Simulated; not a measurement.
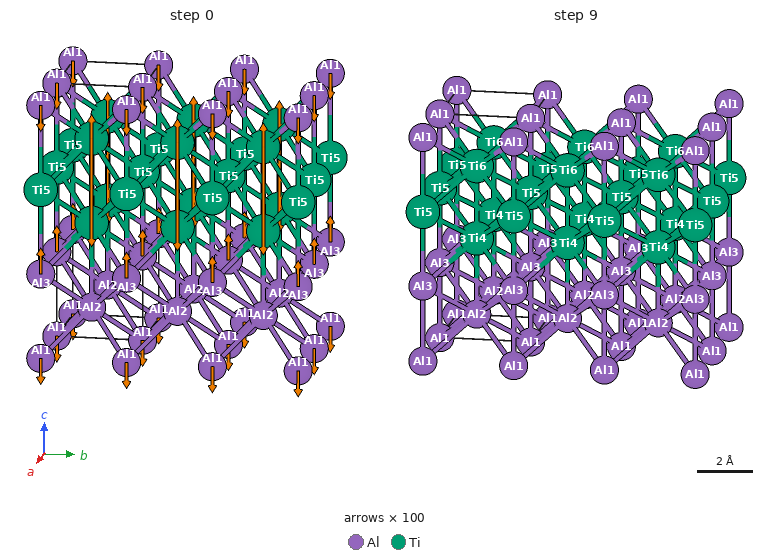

The structure of solid TiAl (set up in P4/mmm) before (left) and after (right) a relaxation, at one scale. The orange arrows give the displacements (the part carried along by the change of the cell is left out), 100 times their true length.

Style: ball-and-stick. Shown: the cell of the calculation, repeated 2 × 3 × 1 with one cell outlined, slightly off an axis.

Case: superlattice of 3 and 3 planes along [0 0 1].

Level of theory: DFT PBEsol, scalar-relativistic, plane waves, PAW. Settings: plane-wave cutoff 420 eV; k-point mesh 12 × 12 × 4; occupations gaussian; smearing width 0.1 eV; no spin polarisation; cell and atoms relaxed; force threshold 0.01 eV/Å; at most 45 steps.

**Describe what moved and what it gained.**

The largest moves relative to the cell, 0.042 Å, are those of Ti4 and Ti6. Ti4 goes along +c. By element the largest moves are Ti 0.042 Å, Al 0.010 Å. Cell: a = b 3.212 → 3.396 Å (+5.7 %), c 9.635 → 8.521 Å (−11.6 %). Volume −1.1 %. Some distances before and after: Ti4–Ti6 3.212 → 2.757 Å, Al1–Ti5 3.212 → 2.830 Å, Al1–Al3 3.212 → 2.861 Å, Al2–Ti4 3.212 → 2.882 Å. The space group stays P4/mmm (No. 123). The energy falls by 0.439 eV per cell of the calculation in 6 accepted moves (9 points after the start). Largest force component: 0.097 eV/Å at the start, 0.0039 eV/Å at the end. Pressure: −2.38 GPa at the start and −0.04 GPa at the end. The line search rejected the trial step at point 3 of the run, counted from 0. At 2 points the geometry stayed and the basis and grid were re-selected for the new cell (energy shift of 3.0 meV per cell of the calculation at most each time).

Timing: the PBEsol cell relaxation behind this (6 atoms in its input) needed 72 s on 2 threads of Arm Neoverse V2. Command: `dft run input.yaml --threads 2 --pin off --max-ram 5120MiB --backend cpu --events-out ev --progress --plain --runs-dir out`. The host was shared, so the time is rough. The program was a development build.
